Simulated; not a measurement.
# A point defect in ZrO2: what the electrons do

Supercell: a = 8.55 Å, b = 8.55 Å, c = 9.52 Å, α = 108.05°, β = 110.78°, γ = 105.09°.

These are results of an electronic-structure code, DFT PBE, scalar-relativistic, plane waves, PAW, not measurements.

Core electrons are frozen (PAW), so the maps are meaningful between the atoms, not at the nuclei.

### 1. The defect

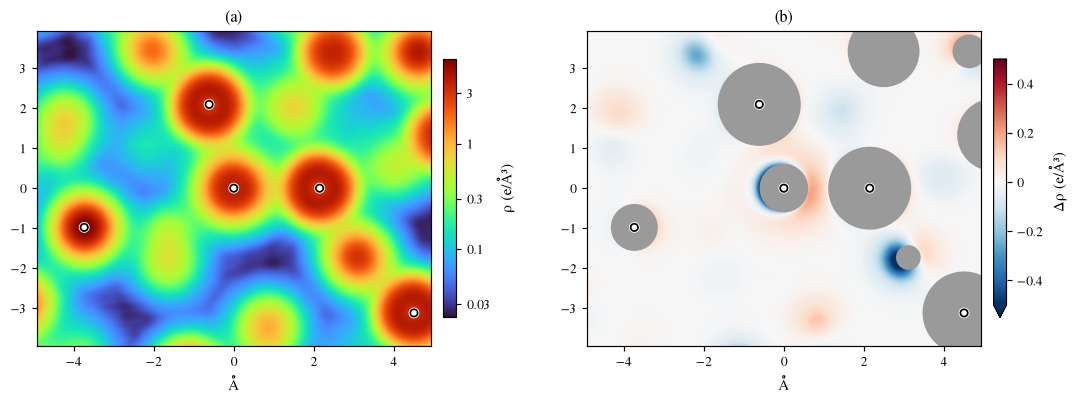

A point defect in ZrO2, in a 48-site supercell (relaxed): (a) valence pseudo-density and (b) its difference from the perfect crystal, on a plane through the defect site (centre) and two of its neighbours; periodic copies of the defect may show near the edges. Circles mark nuclei; grey discs cover the cores in (b).

Host space group P2_1/c; k mesh 2×2×2, Gaussian smearing of 0.05 eV; spin-polarised. Periodic copies of the defect are only 8.6 Å apart, so its states may overlap. The defect started at one place with small seeded moments; other sites and spin states weren't tried.

> Which defect is it: an oxygen vacancy, interstitial Li or N on an oxygen site?

N on an oxygen site: the site holds an atom whose density differs from that of its host twins. Counted by group (filled d shells left out), the cell holds 1 valence electron fewer than the perfect one.

### 2. Spin

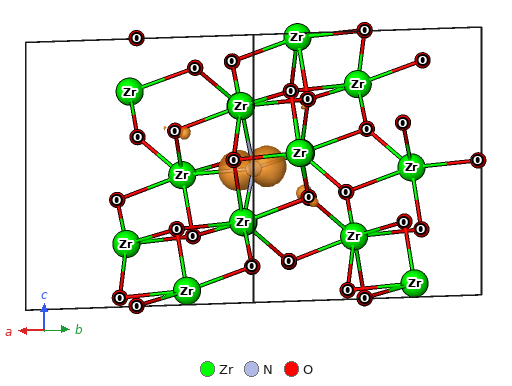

N on an oxygen site in ZrO2 (48-site supercell, relaxed). Spin density (up less down): orange surfaces at +0.1, none at −0.1 e/Å³, in the supercell (defect at the centre) seen along [110].

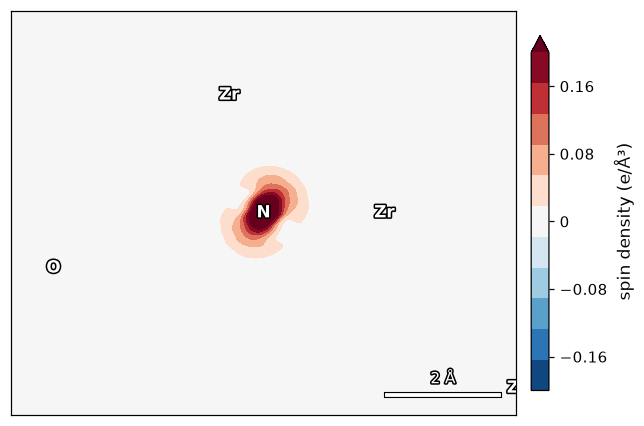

Second picture: a map on a plane through the defect site (centre) and two of its neighbours; periodic copies of the defect may show near the edges.

> What does the spin density show?

The supercell carries 1.0 μB. The unpaired spin is localised: about 90 % of it stands above the even share that like atoms far from the site hold, and about 90 % lies on the 13 atoms within 3.1 Å of the site, out of 48. The largest shares are on the N atom at the site (65 %), one O atom 2.8 Å from the site (under 10 %) and two O atoms 2.6 Å from the site (10 % together). Shares are sums over atomic cells sized by the Bader volumes, so neighbours' cells catch the tails of the central atom's orbitals, and their own moments can be near zero or opposite.

### 3. States near the Fermi level

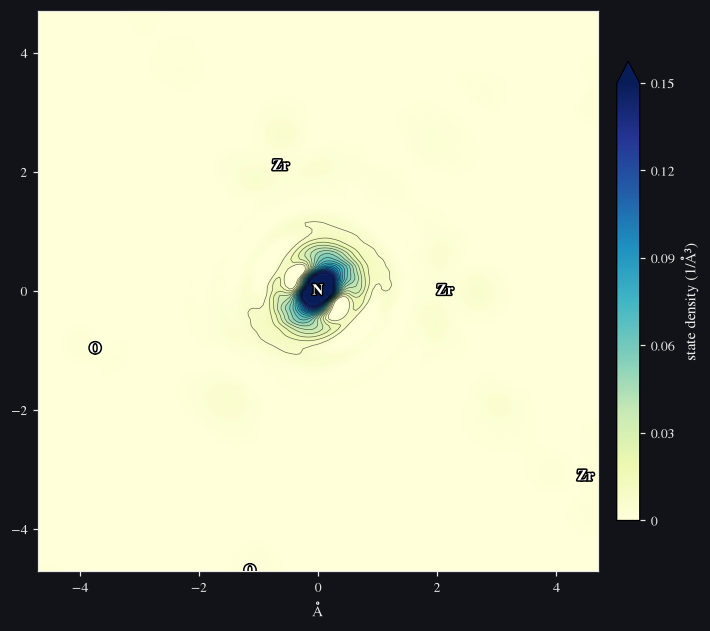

*N on an oxygen site in ZrO2 (48-site supercell, relaxed). Density of the Kohn–Sham states between +0.23 and +0.38 eV from the Fermi level (set midway between the highest filled and lowest empty level), scaled to one electron: a map on a plane through the defect site (centre) and two of its neighbours; periodic copies of the defect may show near the edges.*

> Describe this state.

The state is localised: about 85 % of it stands above the even share that like atoms far from the site hold, and about 85 % lies on the 13 atoms within 3.1 Å of the site, out of 48. The largest shares are on the N atom at the site (50 %), one O atom 2.8 Å from the site (under 10 %) and two O atoms 2.6 Å from the site (10 % together).
- Shares are sums over atomic cells sized by the Bader volumes.
- Projected on a minimal set of atomic orbitals, a measure other than the cells, its character is N 2p (50 %), O 2p (30 %) and Zr 4d (15 %).
- The window holds 1 spin-orbital, empty, all of one spin.
- The perfect supercell's gap on this k mesh is 3.7 eV (semilocal functionals narrow gaps, and a coarse mesh can miss the band edges).

### 4. Changing the charge

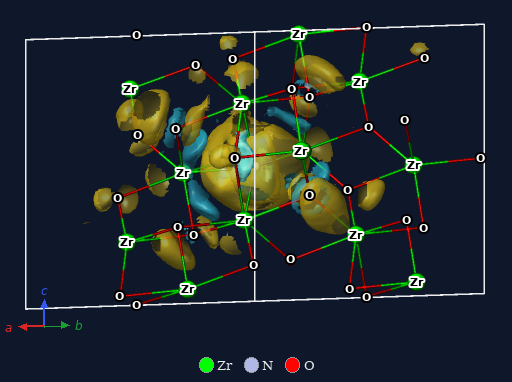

N on an oxygen site in ZrO2 (48-site supercell, charge −1 at the neutral defect's positions). Change of density from the neutral defect, for each electron added, positive where density is gained: yellow surfaces at +0.006 and cyan ones at −0.006 1/Å³, in the supercell (defect at the centre) seen along [110] (the regions close to the nuclei are left out). Cores are masked to 1.0 Å (Zr), 0.6 Å (N) and 0.6 Å (O).

Host space group P2_1/c; k mesh 2×2×2, Gaussian smearing of 0.05 eV; spin-polarised; the charge is compensated by a uniform background, with no correction for the cell's size. Periodic copies of the defect are only 8.6 Å apart, so its states may overlap. The defect started at one place with small seeded moments; other sites and spin states weren't tried.

> Where does the charge come from or go?

The map is the change of the whole density, so it holds the host's screening as well as the carrier: about 30 % of it stands above the even share that like atoms far from the site hold, and about 50 % lies on the 13 atoms within 3.1 Å of the site, out of 48. The largest shares are on the N atom at the site (20 %). Shares are sums over atomic cells sized by the Bader volumes. The moment goes from 1.0 to 0.0 μB. The moment changes by about one μB, so the electron added is of one spin; this alone doesn't say whether it belongs to the defect or to a host band.

Run times: 5.6 min (neutral defect), 37 s (perfect supercell), 6.1 min (state densities) and 5.6 min (charged defect), on 4 threads of Arm Neoverse N1 (shared host).
